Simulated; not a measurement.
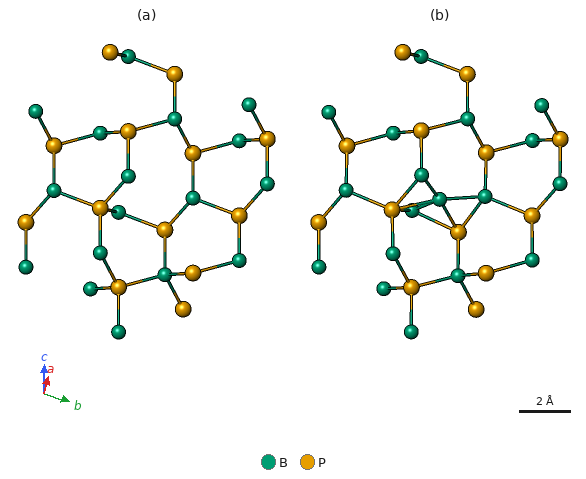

Left: perfect BP. Right: the same region with one point defect, after relaxing the atoms in a supercell of 48 sites. The picture is a ball-and-stick view of the atoms within 6.0 Å of one point, in a slice 3.4 Å thick across the line of sight, seen from a free direction.

Theory: DFT PBE, scalar-relativistic, plane waves, PAW. Set-up: plane-wave cutoff 420 eV; k-point mesh 2 × 2 × 2; occupations gaussian; smearing width 0.01 eV; mesh shifted by (0.5, 0.5, 0.5); collinear spin. The cell is small and the k-mesh coarse, so the numbers are rough. The axes drawn are those of the host's conventional cell.

Q: What kind of defect was made?

A: An extra boron atom is put between the host's atoms (an interstitial).

The charge state of the cell is 0.

Q: What does the relaxation do around it?

A: The B atom starts with 3 B at 2.05 Å, 6 P at 2.15 to 2.41 Å around its place and ends with 3 B at 1.83 Å, 3 P at 1.98 Å. Of the host's atoms, a phosphorus atom moves furthest from its site, by 0.09 Å. The B atom itself moves 1.05 Å from where it was put. Relaxing the atoms from the host's sites lowers the energy by 0.94 eV. At a tolerance of 0.02 Å the relaxed supercell has space group R3.

Wall time of the runs, where recorded: PBE single point (48 atoms), 6.1 s on 4 threads of Arm Neoverse V1; PBE relaxation (49 atoms), 2.4 min on 4 threads of Intel Xeon Platinum 8259CL (Skylake/Cascade Lake). This isn't a like-for-like benchmark. The machines were shared with other jobs. The program was a development build.
